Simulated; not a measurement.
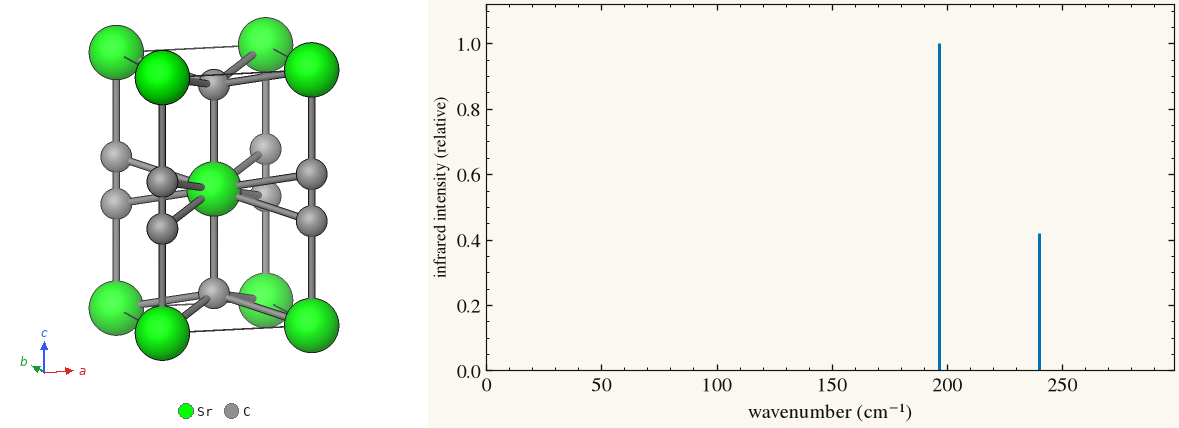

The figure shows the infrared spectrum of the zone-centre phonons for SrC₂, space group I4/mmm (No. 139). The spectrum is scaled to its strongest line. These are zero-field (TO) frequencies; inactive modes don't show. The conventional cell is drawn beside the plot.

Starting cell:
```
Sr C
1.0
    -2.05047    2.05047    3.40269
     2.05047   -2.05047    3.40269
     2.05047    2.05047   -3.40269
Sr C
1 2
Direct
  0.00000 0.00000 0.00000
  0.40796 0.40796 0.00000
  0.59204 0.59204 0.00000
```

Computed with an electronic-structure code: infrared-active and silent optical phonons at the zone centre of an insulator with atoms at rest in the given cell, intensity summed over the level, zero macroscopic field, imaginary frequencies are negative; PAW. Level: r2SCAN, no spin polarisation.

| setting | value |
| --- | --- |
| wave cutoff | 500 eV |
| k mesh | 10×10×10 |
| occupations | fixed |
| pressure | 0 GPa |

This calculation gives: strongest infrared line 196.4 cm⁻¹ and highest clear line 239.9 cm⁻¹.

Now the level changes from r2SCAN to LDA, and the cell is that level's own (17.75 against 19.08 Å³/atom). The second calculation uses wave cutoff 420.0 eV. What happens?

The strongest infrared line rises from 196.4 to 206.8 cm⁻¹ (+5.3 %) and the highest clear line rises from 239.9 to 253.7 cm⁻¹ (+5.8 %).

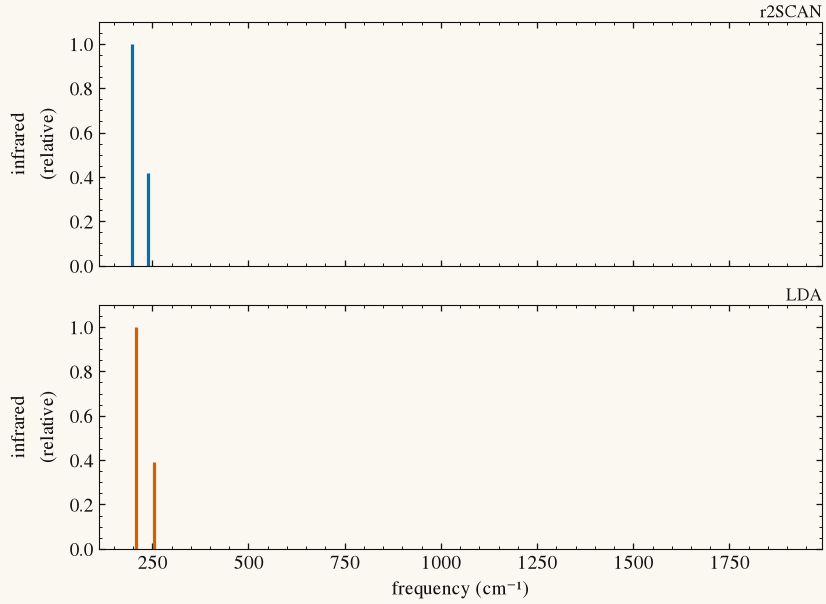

The two results together.

Wall times: LDA phonon run, 4.9 min; r2SCAN phonon run, 25 min. They ran on one thread of Arm Neoverse N1. Launch command: `dft run input.yaml --threads 1 --pin off --max-ram 3072MiB --backend cpu --events-out ev --progress --plain --runs-dir out`. Each time covers all that its run computed. The hosts were shared, and the program was a development build.
